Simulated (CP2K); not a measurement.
## TiS₂: 6 runs along one coordinate

System: TiS₂ (P-3m1, 3 atoms in the cell).
Method: Kohn-Sham DFT of a periodic cell, PBE, GTH-PBE with UZH-TZVP basis, no spin polarisation (CP2K 2026.2).

The 6 runs differ only in the geometry, by an even scaling of the cell at fixed fractional positions. The structure derives from an entry of the Crystallography Open Database.

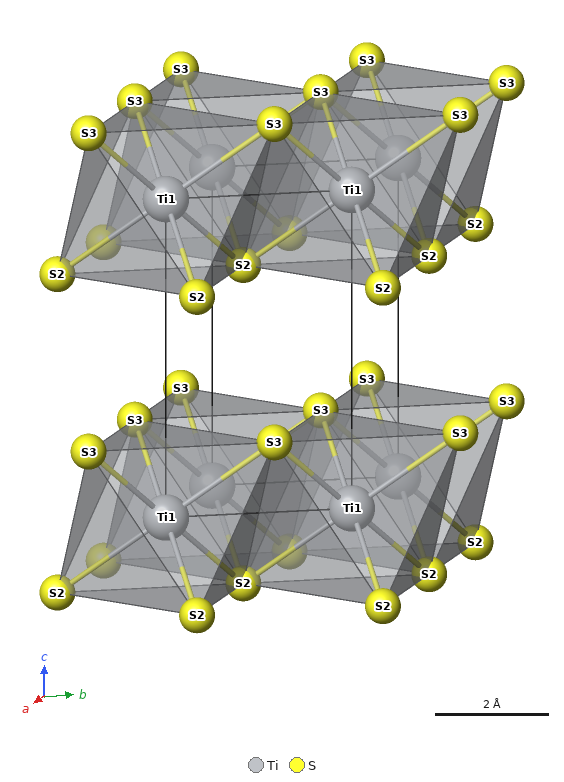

Figure 1. The structure of run 4 (polyhedral view of the cell of the calculation, seen slightly off an axis; polyhedra are completed across the faces of the cell; atoms are numbered from 1 in the order of the input).

## Input of run 4
```
&GLOBAL
  PROJECT tis2_eos
  RUN_TYPE ENERGY_FORCE
  PRINT_LEVEL LOW
&END GLOBAL
&FORCE_EVAL
  METHOD QS
  STRESS_TENSOR ANALYTICAL
  &DFT
    BASIS_SET_FILE_NAME BASIS_MOLOPT_UZH
    POTENTIAL_FILE_NAME POTENTIAL_UZH
    WFN_RESTART_FILE_NAME previous-RESTART.kp
    &MGRID
      CUTOFF 450
      REL_CUTOFF 60
      NGRIDS 5
    &END MGRID
    &QS
      METHOD GPW
      EPS_DEFAULT 1.0E-10
    &END QS
    &KPOINTS
      SCHEME MONKHORST-PACK 9 9 5
      GAMMA_CENTERED T
      SYMMETRY T
      SYMMETRY_BACKEND SPGLIB
    &END KPOINTS
    &SCF
      SCF_GUESS RESTART
      EPS_SCF 1.0E-6
      MAX_SCF 100
      ADDED_MOS 15
      CHOLESKY OFF
      EPS_EIGVAL 1.0E-7
      &DIAGONALIZATION ON
        ALGORITHM STANDARD
      &END DIAGONALIZATION
      &MIXING ON
        METHOD BROYDEN_MIXING
        ALPHA 0.4
        BETA 1.5
        NBUFFER 8
      &END MIXING
      &SMEAR ON
        METHOD FERMI_DIRAC
        ELECTRONIC_TEMPERATURE [K] 580.226
      &END SMEAR
    &END SCF
    &XC
      &XC_FUNCTIONAL
        &GGA_X_PBE
        &END GGA_X_PBE
        &GGA_C_PBE
        &END GGA_C_PBE
      &END XC_FUNCTIONAL
    &END XC
    &PRINT
      &KPOINTS ON
      &END KPOINTS
      &MULLIKEN ON
      &END MULLIKEN
      &MO ON
        ENERGIES T
        OCCUPATION_NUMBERS T
        &EACH
          QS_SCF 0
        &END EACH
        ADD_LAST NUMERIC
      &END MO
    &END PRINT
  &END DFT
  &SUBSYS
    &CELL
      A 3.4345966850 0.0000000000 0.0000000000
      B -1.7172983425 2.9744479810 0.0000000000
      C 0.0000000000 0.0000000000 5.7327163309
      PERIODIC XYZ
    &END CELL
    &COORD
      Ti  0.0000000000 0.0000000000 0.0000000000
      S   1.7172983427 0.9914826602 4.2995372482
      S   -0.0000000002 1.9829653208 1.4331790827
    &END COORD
    &KIND Ti
      BASIS_SET TZVP-MOLOPT-PBE-GTH-q12
      POTENTIAL GTH-PBE-q12
    &END KIND
    &KIND S
      BASIS_SET TZVP-MOLOPT-PBE-GTH-q6
      POTENTIAL GTH-PBE-q6
    &END KIND
    &PRINT
      &ATOMIC_COORDINATES ON
      &END ATOMIC_COORDINATES
      &CELL ON
      &END CELL
    &END PRINT
  &END SUBSYS
  &PRINT
    &FORCES ON
    &END FORCES
    &STRESS_TENSOR ON
    &END STRESS_TENSOR
  &END PRINT
&END FORCE_EVAL
```

Command:
```bash
OMP_NUM_THREADS=1 cp2k.psmp -i tis2_eos.inp -o tis2_eos.out
```

Lattice vectors (Å) and fractional positions of run 4:
```
   3.434597    0.000000    0.000000
  -1.717298    2.974448    0.000000
   0.000000    0.000000    5.732716
Ti  0.000000  0.000000  0.000000
S   0.666667  0.333333  0.750000
S   0.333333  0.666667  0.250000
```

Run 2 differs from it as follows:
```diff
-      A 3.4345966850 0.0000000000 0.0000000000
-      B -1.7172983425 2.9744479810 0.0000000000
-      C 0.0000000000 0.0000000000 5.7327163309
+      A 3.3658862390 0.0000000000 0.0000000000
+      B -1.6829431195 2.9149429893 0.0000000000
+      C 0.0000000000 0.0000000000 5.6180311053
-      S   1.7172983427 0.9914826602 4.2995372482
-      S   -0.0000000002 1.9829653208 1.4331790827
+      S   1.6829431197 0.9716476630 4.2135233290
+      S   -0.0000000002 1.9432953263 1.4045077763
```

## Results, with one run withheld

| run | volume per atom (Å³) | free energy per atom, from the lowest run given (meV) | pressure (GPa) |
| --- | --- | --- | --- |
| 1 | 17.991 | 26.97 | 7.55 |
| 2 | 18.374 | ? | ? |
| 3 | 18.756 | 2.95 | 2.68 |
| 4 | 19.522 | 0.00 | −1.31 |
| 5 | 19.905 | 5.22 | −3.03 |
| 6 | 20.287 | 14.33 | −4.58 |

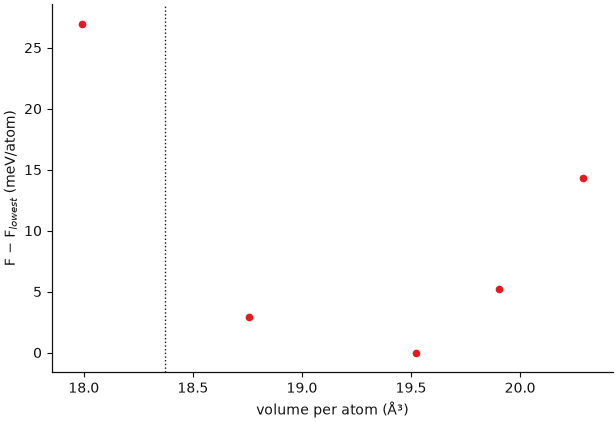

Figure 2. Free energy per atom of the runs given; the dotted line marks run 2.

Fit the runs given and predict run 2.

A cubic polynomial in V^(−2/3) (the Birch–Murnaghan form), fitted to the 5 runs given, misses them by under 0.01 meV per atom. With x = V^(−2/3) − 0.13916 Å⁻², it reads F = −1.1142 − 66.261 x + 6.7829e+05 x² − 52290 x³ (meV per atom). At run 2 it gives 12.04 meV per atom, and the run itself gives 12.04. The slope of the fit gives a pressure −dF/dV of 4.99 GPa there, and the run prints 4.99 GPa. The fit has its minimum at 19.253 Å³ per atom, where V d²F/dV² gives 97.2 GPa. Cell shape and fractional positions are held, so this is the stiffness under even scaling; the relaxed bulk modulus wasn't computed and can be far lower in a crystal of layers, chains or molecules like this one.

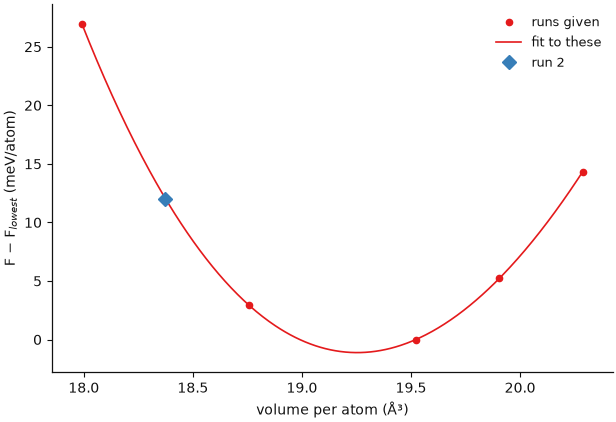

Figure 3. The fit and the withheld run.

## Some lines of the output (run 2)
```
[...]
 CELL_REF| Volume [angstrom^3]:                                        55.120562
                        Smear method:                                FERMI_DIRAC
  Step     Update method      Time    Convergence         Total energy    Change
  Fermi energy:                                                 0.24380579421908
  Total energy:                                               -78.63366607257768
  Total energy (extrapolated to T->0):                        -78.63356707334067
 MO| E(Fermi):            0.243806 a.u.          6.634293 eV
 MO| Band gap:            0.098449 a.u.          2.678942 eV
 MO| Band gap:            0.109515 a.u.          2.980056 eV
 MO| Band gap:            0.111963 a.u.          3.046672 eV
 MO| Band gap:            0.124515 a.u.          3.388217 eV
 MO| Band gap:            0.121481 a.u.          3.305657 eV
 MO| Band gap:            0.111781 a.u.          3.041703 eV
 MO| Band gap:            0.103625 a.u.          2.819767 eV
```

Run times: 6 timed runs behind this (PBE single point; inputs of 3 atoms) took 30 to 34 s of wall time each (median 32 s), on one thread of Arm Neoverse V1. The hosts were shared with other jobs, which can slow a run.
